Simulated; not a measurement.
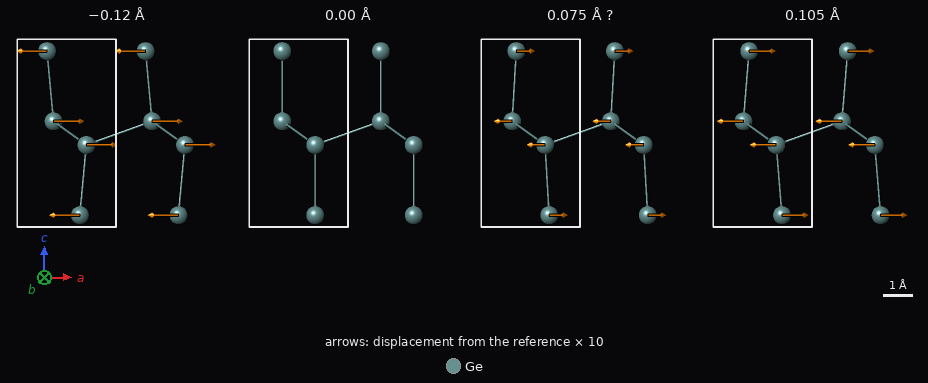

A crystal of Ge (P6_3/mmc): a normal mode at the zone centre (one arbitrary combination within a set of 2 degenerate modes) is frozen in with the cell fixed, the amplitude being the largest displacement of an atom. Style: ball-and-stick. Shown: the cell of the calculation, repeated 2 × 2 × 1 with one cell outlined, along the b axis. Orange arrows: displacements from the reference.

All numbers below come from an electronic-structure code, DFT PBE, scalar-relativistic, plane waves, PAW. (plane-wave cutoff 420 eV; k-point mesh 12 × 12 × 8; occupations gaussian; smearing width 0.15 eV; no spin polarisation). Energies (free energies at the smearing named) are counted from the relaxed crystal.

```tsv
largest displacement (Å)	energy change (meV/cell)
−0.120	22.5
−0.060	5.5
0.000	0.0
0.030	1.4
0.045	3.1
0.075	?
0.090	12.5
0.105	17.1
```

Question: One row is withheld. What is its energy?

Answer: A straight line between the two neighbours gives 9.4 meV/cell. A cubic through the four nearest rows (0.030, 0.045, 0.090, 0.105) gives, with Lagrange weights, (−0.2000)(1.4) + (0.5000)(3.1) + (1.0000)(12.5) + (−0.3000)(17.1) = 8.6 meV/cell. The calculation gives 8.7 meV/cell, so the cubic is 0.1 meV/cell too low and the straight line 0.7 meV/cell too high, as the curve bends upwards here.

The whole profile:

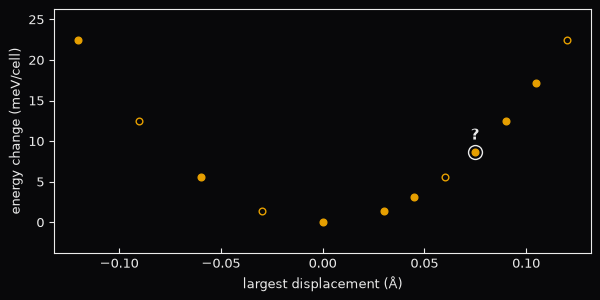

Wall times, where recorded: PBE single point (8 runs, 4 atoms), 27 s to 1.7 min each; PBE phonon run, 3.3 min. They ran on 2 threads of Intel Xeon at 2.5 GHz (Skylake/Cascade Lake). Launch command: `dft run input.yaml --threads 2 --pin off --max-ram 5120MiB --backend cpu --events-out ev --progress --plain --runs-dir out`. This isn't a like-for-like benchmark. The hosts were shared, and the program was a development build.
